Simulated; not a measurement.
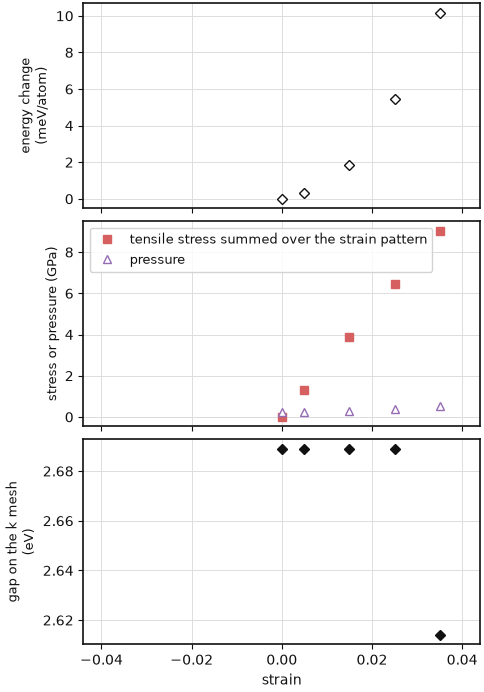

The figure shows the energy change, tensile stress summed over the strain pattern, pressure and gap on the k mesh against strain for SiC, space group P6_3mc (No. 186).

The given structure:
```xyz
4
Lattice="3.0760 0.0000 0.0000 -1.5380 2.6639 0.0000 0.0000 0.0000 5.0480" Properties=species:S:1:pos:R:3 pbc="T T T"
Si    0.0000    1.7759    0.0000
Si    1.5380    0.8880    2.5240
C     0.0000    1.7759    1.9435
C     1.5380    0.8880    4.4675
```

Computed with an electronic-structure code: homogeneous strain of a crystal along one Voigt pattern with engineering shear, fractional coordinates fixed, by plane-wave density functional theory with PAW datasets, free energies less that of the undisturbed cell, pressure positive in compression; scalar-relativistic. Level: r2SCAN, no spin polarisation.

| setting | value |
| --- | --- |
| wave cutoff | 300 eV |
| k mesh | 6×6×4 |
| occupations | Gaussian |
| smearing width | 0.05 eV |
| k shift | (0, 0, 0) (mesh steps) |
| start | as given |
| strain pattern | (0, 0, 0, 0, 0, 1) (xx yy zz yz xz xy with engineering shear) |

The points at strain −0.03, −0.01, 0.02 and 0.04 follow from computed ones by symmetry.

The points at strain −0.040, −0.030, −0.020, −0.010, 0.010, 0.020, 0.030 and 0.040 are left out of the plot. What values does the calculation give there?

| strain | energy change (meV/atom) | tensile stress summed over the strain pattern (GPa) | pressure (GPa) | gap on the k mesh (eV) |
| --- | --- | --- | --- | --- |
| −0.040 | 13.55 | −10.3 | 0.604 | 2.559 |
| −0.030 | 7.73 | −7.8 | 0.446 | 2.668 |
| −0.020 | 3.57 | −5.2 | 0.338 | 2.689 |
| −0.010 | 0.87 | −2.6 | 0.273 | 2.689 |
| 0.010 | 0.87 | 2.6 | 0.273 | 2.689 |
| 0.020 | 3.57 | 5.2 | 0.338 | 2.689 |
| 0.030 | 7.73 | 7.8 | 0.446 | 2.668 |
| 0.040 | 13.55 | 10.3 | 0.604 | 2.559 |

Caveats: coarse k mesh; cutoff under the advised one; reference crystal is not relaxed.

Timing: 9 of the runs behind this (r2SCAN single point; inputs of 4 atoms) needed 4.1 to 10 s of wall time each (median 9.8 s), on one thread of AMD EPYC (Zen 3). Launch command: `dft run input.yaml --threads 1 --pin off --max-ram 2560MiB --backend cpu --events-out ev --progress --plain --runs-dir out`. The hosts were shared, and the program was a development build.
